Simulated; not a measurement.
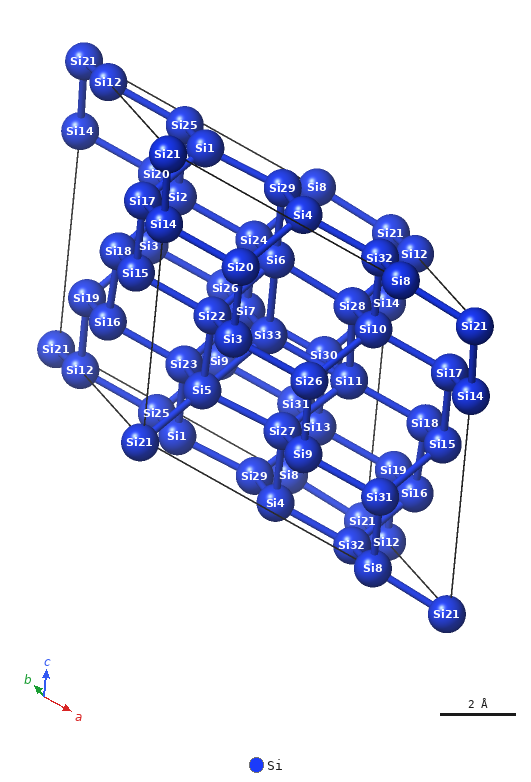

Figure 1. The structure of run A (ball-and-stick view of the cell of the calculation, seen slightly off an axis; atoms are numbered from 1 in the order of the input). Near neighbours in the crystal (not all of them lie inside the picture): Si has 4 Si at 2.33 to 2.48 Å; Si has 5 Si at 2.34 to 2.48 Å.

# Si: one change and its effect

System: Si (defect cell, 33 atoms in the cell, total charge −1).
Method of run A: DFT PBEsol, scalar-relativistic, plane waves, PAW, spin-polarised.

The structure derives from a Materials Project entry. Text and figures count atoms from 1; the logs count them from 0 in places.

**Input, run A**
```yaml
crystal:
  lattice:
    - [-5.433834161, 5.433834161, 5.433834161]
    - [5.433834161, -5.433834161, 5.433834161]
    - [5.433834161, 5.433834161, -5.433834161]
  atoms:
    - { symbol: Si, position: [0.2488012717, 0.5, -0.0006533457] }
    - { symbol: Si, position: [0.2505453826, 0.7511987283, 0.7511987283] }
    - { symbol: Si, position: [0.2488012717, -0.0006533457, 0.5] }
    - { symbol: Si, position: [0.5, 0.2488012717, -0.0006533457] }
    - { symbol: Si, position: [0.236751157, 0.236751157, 0.236751157], spin: 0.091 }
    - { symbol: Si, position: [0.5, 0.5, 0.763248843], spin: 0.091 }
    - { symbol: Si, position: [0.5, 0.763248843, 0.5], spin: 0.091 }
    - { symbol: Si, position: [0.7494546174, 0.0006533457, 0.0006533457] }
    - { symbol: Si, position: [0.5, -0.0006533457, 0.2488012717] }
    - { symbol: Si, position: [0.7511987283, 0.2505453826, 0.7511987283] }
    - { symbol: Si, position: [0.763248843, 0.5, 0.5], spin: 0.091 }
    - { symbol: Si, position: [0.0006533457, 0.7494546174, 0.0006533457] }
    - { symbol: Si, position: [0.7511987283, 0.7511987283, 0.2505453826] }
    - { symbol: Si, position: [0.0006533457, 0.0006533457, 0.7494546174] }
    - { symbol: Si, position: [-0.0006533457, 0.2488012717, 0.5] }
    - { symbol: Si, position: [-0.0006533457, 0.5, 0.2488012717] }
    - { symbol: Si, position: [0.0, 0.25, 0.75] }
    - { symbol: Si, position: [0.0117449623, 0.5, 0.5] }
    - { symbol: Si, position: [0.0, 0.75, 0.25] }
    - { symbol: Si, position: [0.25, 0.0, 0.75] }
    - { symbol: Si, position: [-0.0117449623, -0.0117449623, -0.0117449623] }
    - { symbol: Si, position: [0.2488689838, 0.2488689838, 0.5], spin: 0.091 }
    - { symbol: Si, position: [0.2488689838, 0.5, 0.2488689838], spin: 0.091 }
    - { symbol: Si, position: [0.5, 0.7511310162, 0.7511310162], spin: 0.091 }
    - { symbol: Si, position: [0.25, 0.75, 0.0] }
    - { symbol: Si, position: [0.5, 0.0117449623, 0.5] }
    - { symbol: Si, position: [0.5, 0.2488689838, 0.2488689838], spin: 0.091 }
    - { symbol: Si, position: [0.7511310162, 0.5, 0.7511310162], spin: 0.091 }
    - { symbol: Si, position: [0.5, 0.5, 0.0117449623] }
    - { symbol: Si, position: [0.7511310162, 0.7511310162, 0.5], spin: 0.091 }
    - { symbol: Si, position: [0.75, 0.0, 0.25] }
    - { symbol: Si, position: [0.75, 0.25, 0.0] }
    - { symbol: Si, position: [0.5, 0.5, 0.5], spin: 0.091 }
  host:
    lattice:
      - [0.0, 2.7169170805, 2.7169170805]
      - [2.7169170805, 0.0, 2.7169170805]
      - [2.7169170805, 2.7169170805, 0.0]
    atoms:
      - { symbol: Si, position: [0.25, 0.25, 0.25] }
      - { symbol: Si, position: [0.0, 0.0, 0.0] }
total_charge: -1
basis:
  ecutwfc: 420
  xc_grid: 2
kpoints:
  mp_grid: { grid: [3, 3, 3], shift: [0.0, 0.0, 0.0] }
hamiltonian:
  xc: pbesol
scf:
  occupations: { method: gaussian, width: 0.02 }
output:
  forces: true
  stress: false
  eigenvalues: true
  populations: true
  charged_corrections:
    defect_position: [0.5, 0.5, 0.5]
    epsilon: [[13.2922, 0.0, 0.0], [0.0, 13.2922, 0.0], [0.0, 0.0, 13.2922]]
  write_density: true
  write_potential: true
  elf: true
  volumetric_format: npy
magnetization:
  spin_polarized: true
relax:
  adjacent_minimum: "off"
  f_tol: 0.025
  max_steps: 45
```

Launched with:
```bash
dft run input.yaml --threads 4 --pin off --max-ram 6144MiB --backend cpu --events-out ev --progress --plain --runs-dir out
```

Hardware: 4 threads of Arm Neoverse V2, 24 GiB of memory available, shared host.

**Output, shortened to warnings, some set-up lines, iterations and results (run A)**
```
Basis set: ecut = 420 eV, 12527 PW (Γ), exchange–correlation on 128×128×128 points (8 copies of the dense FFT grid, shifted against one another)
Symmetry: 24 space group operations
k-points: 4 of 27 (time reversal used)
Initial density: superposition of atomic densities (chi_scale 0.1, normalization cell)
[...]
SCF iter   1: F=—  HF=-20501.612630 eV  |F-HF|=—  |Δ(HF+E_count)|=         —  Δρ=2.17e-2 (↑2.15e-2 ↓2.17e-2)  dr2=1.04e1  dr2_m=4.61e-3  M=1.035 μB ∫|m|=1.035 μB  β_m=0.30  …
SCF iter   2: F=—  HF=-20500.414734 eV  |F-HF|=—  |Δ(HF+E_count)|=    1.20e0  Δρ=1.65e-2 (↑1.63e-2 ↓1.65e-2)  dr2=6.26e0  dr2_m=2.69e-3  M=1.097 μB ∫|m|=1.097 μB  β_m=0.30  …
SCF iter   3: F=—  HF=-20498.596122 eV  |F-HF|=—  |Δ(HF+E_count)|=    1.82e0  Δρ=2.36e-3 (↑2.36e-3 ↓2.35e-3)  dr2=1.18e-1  dr2_m=1.50e-3  M=1.045 μB ∫|m|=1.045 μB  β_m=0.30  …
SCF iter   4: F=—  HF=-20498.599549 eV  |F-HF|=—  |Δ(HF+E_count)|=   3.43e-3  Δρ=1.75e-3 (↑1.73e-3 ↓1.75e-3)  dr2=7.75e-2  dr2_m=8.91e-4  M=1.083 μB ∫|m|=1.083 μB  β_m=0.30  …
SCF iter   5: F=—  HF=-20498.620221 eV  |F-HF|=—  |Δ(HF+E_count)|=   2.07e-2  Δρ=4.24e-4 (↑4.24e-4 ↓3.86e-4)  dr2=1.72e-3  dr2_m=5.33e-4  M=1.085 μB ∫|m|=1.085 μB  β_m=0.30  …
[... 11 lines ...]
SCF iter   3: F=—  HF=-20498.622320 eV  |F-HF|=—  |Δ(HF+E_count)|=   7.60e-5  Δρ=1.31e-5 (↑1.29e-5 ↓1.31e-5)  dr2=7.58e-6  dr2_m=1.52e-8  M=1.288 μB ∫|m|=1.288 μB  β_m=0.75  …
SCF iter   4: F=—  HF=-20498.622494 eV  |F-HF|=—  |Δ(HF+E_count)|=   1.75e-4  Δρ=3.03e-6 (↑2.89e-6 ↓3.03e-6)  dr2=5.09e-7  dr2_m=1.30e-9  M=1.288 μB ∫|m|=1.289 μB  β_m=0.88  …
SCF iter   5: F=-20498.622494 eV  HF=-20498.622494 eV  |F-HF|=6.49e-9  |Δ(HF+E_count)|=   4.04e-8  Δρ=5.55e-7 (↑5.32e-7 ↓5.55e-7)  dr2=1.74e-8  dr2_m=2.14e-11  M=1.288 μB …
SCF 2 converged in 5 iterations: F = -20498.622494 eV  dr2 = 1.74e-8
relax step   2: F+E_penalty+E_count = -20498.62249431 eV  Δ(F+E_penalty+E_count) = -2.712e-3 eV  max|allowed force component| = 1.621e-2 eV/Å  Δτ_max = 0.0058 Å  (5 SCF …
SCF converged after 5 iterations
Magnetization: 1.2876 μB (67.1438 up, 65.8562 down)
Absolute magnetization: 1.2885 μB (∫|ρ↑−ρ↓|, with the PAW one-centre terms)
Spin contamination: 0.0013 ħ² per cell (⟨S²⟩ above its minimum at these occupations)
Per-site moments (μB) at R_I (Å): [(0.009932775484349218, 0.9613622836300891), (0.009932775484349222, 0.9613622836300889), (0.009932775484349263, 0.9613622836300888), (0.009932775484349251, 0.9613622836300891), (0.017455796698325605, 0.9659338191494798), (0.017455796698325598, 0.965933819149481), …
Free energy (F): -20498.622494 eV
Harris-Foulkes:  -20498.622494 eV  (|F-HF|=6.49e-9)
Internal energy: -20498.616128 eV  (E = F + TS)
E sigma→0 (E₀):  -20498.619311 eV
Entropy (-TS):   -0.006366 eV (-0.193 meV/atom)
Fermi energy:    7.299088 eV
--- Per-component energies (eV) ---
  E_band       = 179.674876
  E_kinetic    = 1349.930943
  E_local      = -888.243995  (includes V_loc(G=0)·N_el)
  E_nonlocal   = 863.728555
  E_hartree    = 249.097402
  E_xc         = -1819.033751
  E_vxc        = -1563.983006  (∫ρ·V_xc dr)
  E_paw        = -16463.728920  (= ΣΔE_a)
  E_vpaw       = -79.951752  (= ΣTr[D̂ρ^β])
  E_aug_tail   = 0.000200  (compensation charges beyond the density's cutoff)
  E_ewald      = -3791.408064
  E_core_change = 1.041502  (= ΣΔE_core)
  E_smearing   = -0.006366  (= −TS)
  E_closure    = 0.000000  (closes the sum)
  E_deformation_potential = -12.939475  (in the stress; not in F)
  Σ components = -20498.622494   (vs F -20498.622494, Δ=0.00e0)
[...]
```

For run B the input was changed thus:
```diff
-total_charge: -1
+total_charge: 1
```

Predict how the results change.

The total energies belong to different systems, so their difference says nothing on which is more stable or more accurate. The net moment of the cell goes from 1.29 to 0.00 μB. A charged cell is computed with a uniform neutralising background, so its energy and pressure depend on the cell and aren't those of a real crystal. The SCF takes 23 iterations over all geometry steps against 17. On the same kind of shared host run B took about 1.4 times as long.

**Output, shortened to warnings, some set-up lines, iterations and results (run B)**
```
WARN: the starting moments were not kept: the SCF closed with an absolute magnetisation of 2.8e-3 μB, where they sum to 1.001 μB in size (11 sites). That is at most 0.1 of that sum. Measured as dr2_m measures the in/out step, that magnetisation stands 4.6e-8 eV from none, at or under the dr2_threshold of 1.6e-5 eV: it is no larger than a step whose dr2_m would equal this threshold. The system may …
Basis set: ecut = 420 eV, 12527 PW (Γ), exchange–correlation on 128×128×128 points (8 copies of the dense FFT grid, shifted against one another)
Symmetry: 24 space group operations
k-points: 4 of 27 (time reversal used)
Initial density: superposition of atomic densities (chi_scale 0.1, normalization cell)
[...]
SCF iter   1: F=—  HF=-20516.510813 eV  |F-HF|=—  |Δ(HF+E_count)|=         —  Δρ=2.25e-2 (↑2.22e-2 ↓2.25e-2)  dr2=1.18e1  dr2_m=7.38e-3  M=0.325 μB ∫|m|=0.330 μB  β_m=0.30  …
SCF iter   2: F=—  HF=-20514.982143 eV  |F-HF|=—  |Δ(HF+E_count)|=    1.53e0  Δρ=1.67e-2 (↑1.64e-2 ↓1.67e-2)  dr2=6.59e0  dr2_m=3.93e-3  M=0.317 μB ∫|m|=0.319 μB  β_m=0.30  …
SCF iter   3: F=—  HF=-20513.058576 eV  |F-HF|=—  |Δ(HF+E_count)|=    1.92e0  Δρ=1.99e-3 (↑1.88e-3 ↓1.99e-3)  dr2=7.46e-2  dr2_m=1.76e-3  M=0.391 μB ∫|m|=0.392 μB  β_m=0.30  …
SCF iter   4: F=—  HF=-20513.065532 eV  |F-HF|=—  |Δ(HF+E_count)|=   6.96e-3  Δρ=1.46e-3 (↑1.35e-3 ↓1.46e-3)  dr2=4.10e-2  dr2_m=1.06e-3  M=0.353 μB ∫|m|=0.354 μB  β_m=0.30  …
SCF iter   5: F=—  HF=-20513.085003 eV  |F-HF|=—  |Δ(HF+E_count)|=   1.95e-2  Δρ=4.81e-4 (↑4.81e-4 ↓4.18e-4)  dr2=3.85e-3  dr2_m=6.62e-4  M=0.310 μB ∫|m|=0.311 μB  β_m=0.30  …
[... 19 lines ...]
SCF iter   3: F=—  HF=-20513.094948 eV  |F-HF|=—  |Δ(HF+E_count)|=   3.76e-5  Δρ=1.37e-5 (↑1.37e-5 ↓1.35e-5)  dr2=3.56e-6  dr2_m=3.23e-9  M=-0.000 μB ∫|m|=0.000 μB  β_m=0.76  …
SCF iter   4: F=—  HF=-20513.095114 eV  |F-HF|=—  |Δ(HF+E_count)|=   1.66e-4  Δρ=1.95e-6 (↑1.95e-6 ↓1.92e-6)  dr2=1.71e-7  dr2_m=1.62e-10  M=-0.000 μB ∫|m|=0.000 μB  β_m=0.74 …
SCF iter   5: F=-20513.095114 eV  HF=-20513.095114 eV  |F-HF|=3.54e-9  |Δ(HF+E_count)|=   3.33e-9  Δρ=6.63e-7 (↑6.58e-7 ↓6.63e-7)  dr2=9.19e-9  dr2_m=3.33e-11  M=-0.000 μB …
SCF 3 converged in 5 iterations: F = -20513.095114 eV  dr2 = 9.19e-9
relax step   3: F+E_penalty+E_count = -20513.09511423 eV  Δ(F+E_penalty+E_count) = -1.100e-3 eV  max|allowed force component| = 1.910e-3 eV/Å  Δτ_max = 0.0061 Å  (5 SCF …
SCF converged after 5 iterations
Magnetization: -0.0000 μB (65.5000 up, 65.5000 down)
Absolute magnetization: 0.0001 μB (∫|ρ↑−ρ↓|, with the PAW one-centre terms)
Spin contamination: 0.0000 ħ² per cell (⟨S²⟩ above its minimum at these occupations)
Per-site moments (μB) at R_I (Å): [(-2.7626825757055737e-7, 0.9614900586327149), (-2.762682575369703e-7, 0.9614900586327141), (-2.7626825754706904e-7, 0.9614900586327146), (-2.7626825754640756e-7, 0.9614900586327149), (-5.866336398141949e-7, 0.9667822331235439), (-5.866336398296556e-7, …
Free energy (F): -20513.095114 eV
Harris-Foulkes:  -20513.095114 eV  (|F-HF|=3.54e-9)
Internal energy: -20513.090952 eV  (E = F + TS)
E sigma→0 (E₀):  -20513.093033 eV
Entropy (-TS):   -0.004162 eV (-0.126 meV/atom)
Fermi energy:    7.110394 eV
--- Per-component energies (eV) ---
  E_band       = 169.838055
  E_kinetic    = 1324.273447
  E_local      = -887.296098  (includes V_loc(G=0)·N_el)
  E_nonlocal   = 856.861704
  E_hartree    = 246.931776
  E_xc         = -1799.330081
  E_vxc        = -1538.624106  (∫ρ·V_xc dr)
  E_paw        = -16462.820293  (= ΣΔE_a)
  E_vpaw       = -79.240523  (= ΣTr[D̂ρ^β])
  E_aug_tail   = 0.000200  (compensation charges beyond the density's cutoff)
  E_ewald      = -3792.753110
  E_core_change = 1.041502  (= ΣΔE_core)
  E_smearing   = -0.004162  (= −TS)
  E_closure    = 0.000000  (closes the sum)
  E_deformation_potential = 12.939475  (in the stress; not in F)
[...]
```

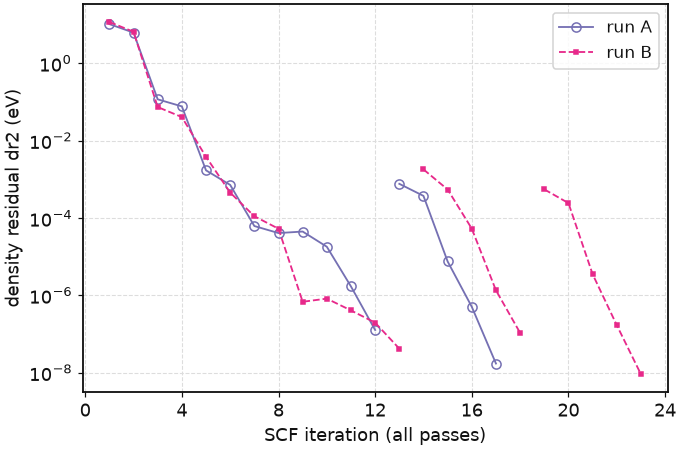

Figure 2. Convergence of the two runs: density residual dr2 against the SCF iteration. A break in a curve parts two SCF passes. Run A takes 17 iterations in all, and run B takes 23.

**The two runs side by side**

| quantity | run A | run B |
| --- | --- | --- |
| outcome | converged | converged |
| free energy per atom (eV) | −621.1704 | −621.6089 |
| gap on the mesh (eV) | 0.00 | 0.00 |
| net moment of the cell (μB) | 1.29 | 0.00 |
| absolute moment of the cell (μB) | 1.29 | 0.00 |
| largest force (eV/Å) | 0.016 | 0.002 |
| SCF iterations | 17 | 23 |
| irreducible k-points | 4 | 4 |
| wall time (shared host) | 55 s | 79 s |

For run B: Warnings: starting moments were lost or changed.
